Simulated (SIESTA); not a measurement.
**Energy of PtSeS along an even scaling of the cell**

System: PtSeS (3 atoms in the cell).
Method: Kohn-Sham DFT of a periodic cell, PBEsol, PseudoDojo 0.4 standard, converted to PSML, no spin polarisation (SIESTA 5.4.2).

The 7 runs differ only in the geometry, by an even scaling of the cell at fixed fractional positions. The structure derives from a Materials Project entry.

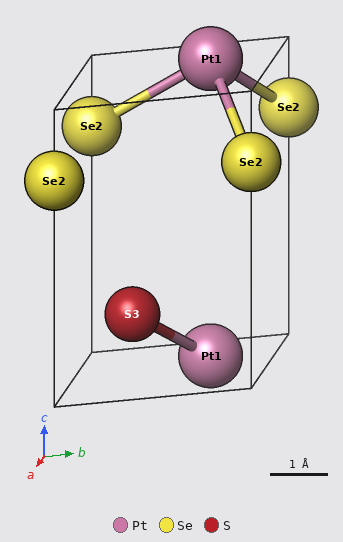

Figure 1. The structure of run 4 (ball-and-stick view of the cell of the calculation, seen slightly off an axis; atoms are numbered from 1 in the order of the input). An atom can appear more than once, as a periodic image.

## Input of run 4
```
SystemName                      PtSeS
SystemLabel                     PtSeS
NumberOfSpecies                 3
NumberOfAtoms                   3
%block ChemicalSpeciesLabel
  1  78 Pt
  2  34 Se
  3  16 S
%endblock ChemicalSpeciesLabel

LatticeConstant                 1.0 Ang
%block LatticeVectors
     3.6824833998     0.0000000000     0.0000000000
    -1.8412416999     3.1891241733     0.0000000000
     0.0000000000     0.0000000000     5.4263800000
%endblock LatticeVectors
AtomicCoordinatesFormat         Fractional
%block AtomicCoordinatesAndAtomicSpecies
     0.3333333333     0.6666666667     0.0080690000  1  Pt
     0.0000000000     0.0000000000     0.7616700000  2  Se
     0.6666666667     0.3333333333     0.2302610000  3  S
%endblock AtomicCoordinatesAndAtomicSpecies

%block kgrid.MonkhorstPack
    8   0   0  0.0
    0   8   0  0.0
    0   0   5  0.0
%endblock kgrid.MonkhorstPack
XC.Functional                   GGA
XC.Authors                      PBEsol
PAO.BasisSize                   DZP
PAO.EnergyShift                 0.003 Ry
Mesh.Cutoff                     800 Ry
OccupationFunction              FD
ElectronicTemperature           0.05 eV
MaxSCFIterations                120
SCF.MustConverge                false
SCF.Mixer.Method                Pulay
SCF.Mixer.Weight                0.25
SCF.Mixer.History               8
SCF.DM.Tolerance                5.0e-05
SCF.H.Tolerance                 1.0e-03 eV
WriteForces                     true
Charge.Mulliken                 end
%block PAO.Basis
  Pt 5
  n=5 0 2
    2.732 0.000
  n=6 0 2
    7.268 0.000
  n=5 1 2
    3.260 0.000
  n=6 1 1
    7.268
  n=5 2 2
    5.669 0.000
  Se 4
  n=4 0 2
    5.129 0.000
  n=4 1 2
    6.708 0.000
  n=3 2 2
    2.662 0.000
  n=4 2 1
    6.708
%endblock PAO.Basis
```

Command:
```bash
siesta < PtSeS.fdf > PtSeS.out 2>&1
```

Run 2 differs from it as follows:
```diff
-     3.6824833998     0.0000000000     0.0000000000
-    -1.8412416999     3.1891241733     0.0000000000
-     0.0000000000     0.0000000000     5.4263800000
+     3.6327140096     0.0000000000     0.0000000000
+    -1.8163570048     3.1460226171     0.0000000000
+     0.0000000000     0.0000000000     5.3530415504
```

## Results, with one run withheld

```tsv
run	volume per atom (Å³)	free energy per atom, from the lowest run given (meV)	pressure (GPa)	gap on the mesh (eV)
1	19.968	17.21	6.35	0.52
2	20.393	?	?	?
3	20.817	0.00	0.40	0.46
4	21.242	2.52	−2.08	0.43
5	21.667	10.99	−4.26	0.41
6	22.092	24.90	−6.20	0.39
7	22.517	43.75	−7.96	0.37
```

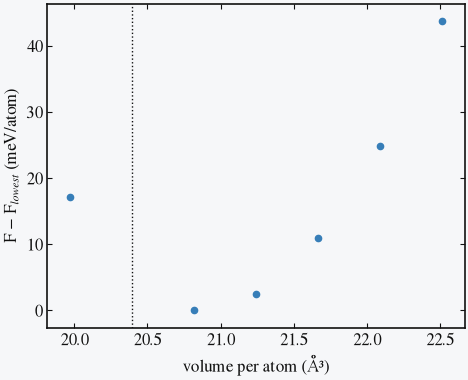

Figure 2. Free energy per atom of the runs given; the dotted line marks run 2.

Fit the runs given and predict run 2.

A cubic polynomial in V^(−2/3) (the Birch–Murnaghan form), fitted to the 6 runs given, misses them by at most 0.08 meV per atom. With x = V^(−2/3) − 0.12991 Å⁻², it reads F = 4.1706 − 4193.3 x + 1.0423e+06 x² + 4.8923e+06 x³ (meV per atom). At run 2 it gives 4.66 meV per atom, and the run itself gives 4.66. The slope of the fit gives a pressure −dF/dV of 3.17 GPa there, and the run prints 3.19 GPa. The fit has its minimum at 20.877 Å³ per atom, where V d²F/dV² gives 127 GPa. Cell shape and fractional positions are held, so this is the stiffness under even scaling; the relaxed bulk modulus wasn't computed and can be far lower in a crystal of layers, chains or molecules like this one. The gap on the mesh goes, without turning, from 0.52 eV in run 1 to 0.37 eV in run 7; run 2 has 0.49 eV. These are gaps of this functional on this mesh, which can miss the band edges; they aren't the measured gap.

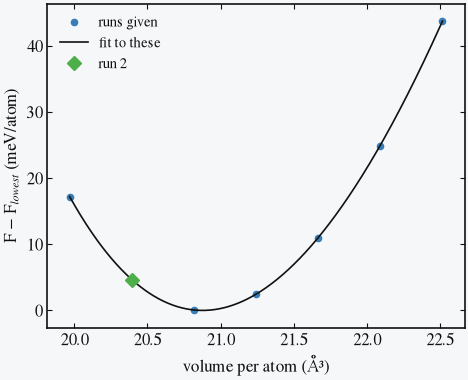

Figure 3. The fit and the withheld run.

## Some lines of the output (run 2)
```
[...]
outcell: Cell volume (Ang**3)        :     61.1778
stepf: Fermi-Dirac step function
siesta: Etot    =     -7135.378175
siesta: FreeEng =     -7135.378175
        iscf     Eharris(eV)        E_KS(eV)     FreeEng(eV)     dDmax    Ef(eV) dHmax(eV)
siesta: E_KS(eV) =            -7147.6082
siesta: E_KS - E_eggbox =     -7147.6082
siesta: Etot    =     -7147.608165
siesta: FreeEng =     -7147.608423
siesta:         Fermi =      -3.996018
siesta: Cell volume =         61.177773 Ang**3
    Orbital volume contribution        =           2.174598 eV
```

Notes: Points of doubt noted for this run: mulliken charges of long orbitals. Spin–orbit coupling is left out, which matters for Pt. With a small basis of atomic orbitals these values can differ much from converged plane-wave results.

Cost: 7 timed runs behind this (PBEsol single point; inputs of 3 atoms) took 42 to 47 s of wall time each (median 44 s), on one thread of Intel Xeon 6975P-C (Granite Rapids). The hosts were shared with other jobs.
